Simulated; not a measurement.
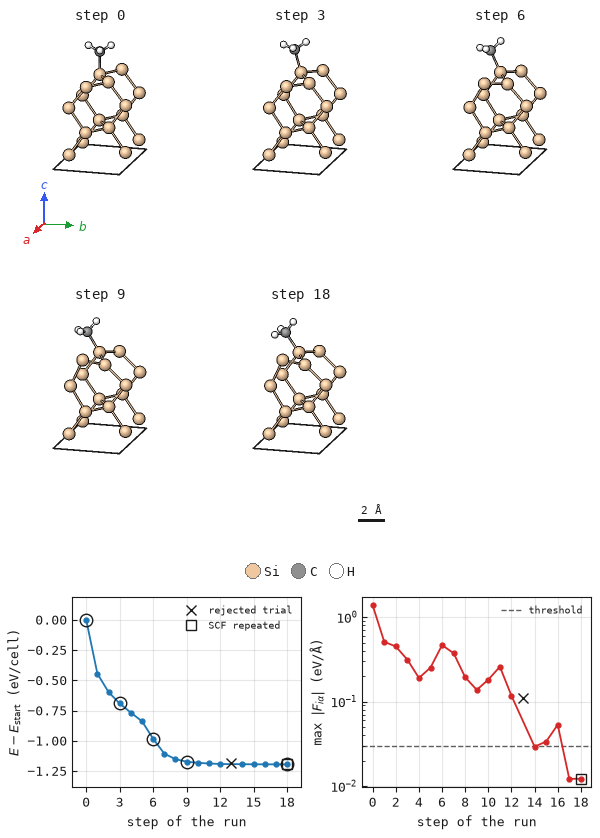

Frames of a constrained relaxation of a slab of composition Si₁₆H₃C (cut from the Fd-3m phase), marked on the history of the run. Style: ball-and-stick. Shown: the cell of the calculation, outlined in the plane, without the vacuum (origin shifted), slightly off an axis.

Case: CH3 put at a top Si site. The slab is the (1 1 0) face of Si with CH3 on it. 8 atoms are held fixed.

All numbers below come from DFT PBE+D3(BJ), scalar-relativistic, plane waves, PAW. (plane-wave cutoff 420 eV; k-point mesh 4 × 6 × 1; occupations gaussian; smearing width 0.05 eV; collinear spin; dipole correction; atoms relaxed in a fixed cell; force threshold 0.03 eV/Å; at most 70 steps)

What happens along the run?

Answer. The energy falls by 1.194 eV per cell of the calculation in 16 accepted moves (18 points after the start). The largest force component left free by the constraints goes from 1.4 to 0.012 eV/Å. The line search rejected the trial step at point 13 of the run, counted from 0. 1 step only repeated the SCF at the same geometry. The forces were under the threshold at step 14 (counted from 0), but the run went on from there. The largest move is that of an H atom, 2.17 Å at 73° to the normal (−c side). By element the largest moves are H 2.17 Å, C 1.18 Å, Si 0.56 Å. The lattice vectors keep their values. Some distances before and after: Si–Si 2.303 → 2.411 Å, Si–Si 2.303 → 2.360 Å, Si–Si 2.293 → 2.335 Å, Si–Si 2.323 → 2.357 Å. Among the angles between lasting bonds that change: Si–Si–C 141.8° → 109.1°, Si–Si–Si 109.9° → 86.0°, Si–Si–C 90.0° → 113.2°. Cost: 24 min on 4 threads of Arm Neoverse V2, with other jobs on the host, peak memory 2.5 GiB. From step 0 to 3: an H atom moves most (0.58 Å), energy −0.691 eV per cell of the calculation. From step 3 to 6: an H atom moves most (0.58 Å), energy −0.292 eV per cell of the calculation. From step 6 to 9: an H atom moves most (0.57 Å), energy −0.189 eV per cell of the calculation. From step 9 to 18: an H atom moves most (0.61 Å), energy −22.0 meV per cell of the calculation.

| step | E − E(0), meV/atom | largest force component, eV/Å | note |
| --- | --- | --- | --- |
| 0 | 0.00 | 1.3741 |  |
| 1 | -22.23 | 0.5099 |  |
| 2 | -29.86 | 0.4486 |  |
| 3 | -34.56 | 0.3129 |  |
| 4 | -38.35 | 0.1904 |  |
| 5 | -41.93 | 0.2527 |  |
| 6 | -49.17 | 0.4659 |  |
| 7 | -55.30 | 0.3738 |  |
| 8 | -57.59 | 0.1938 |  |
| 9 | -58.62 | 0.1375 |  |
| 10 | -59.09 | 0.1820 |  |
| 11 | -59.36 | 0.2587 |  |
| 12 | -59.58 | 0.1171 |  |
| 13 | -59.12 | 0.1116 | rejected |
| 14 | -59.66 | 0.0293 |  |
| 15 | -59.70 | 0.0336 |  |
| 16 | -59.71 | 0.0532 |  |
| 17 | -59.72 | 0.0122 |  |
| 18 | -59.72 | 0.0122 | same geometry, SCF repeated |

Limits of the set-up: the periodic images lie only 5.4 Å apart, so the values are limited by the cell's size.
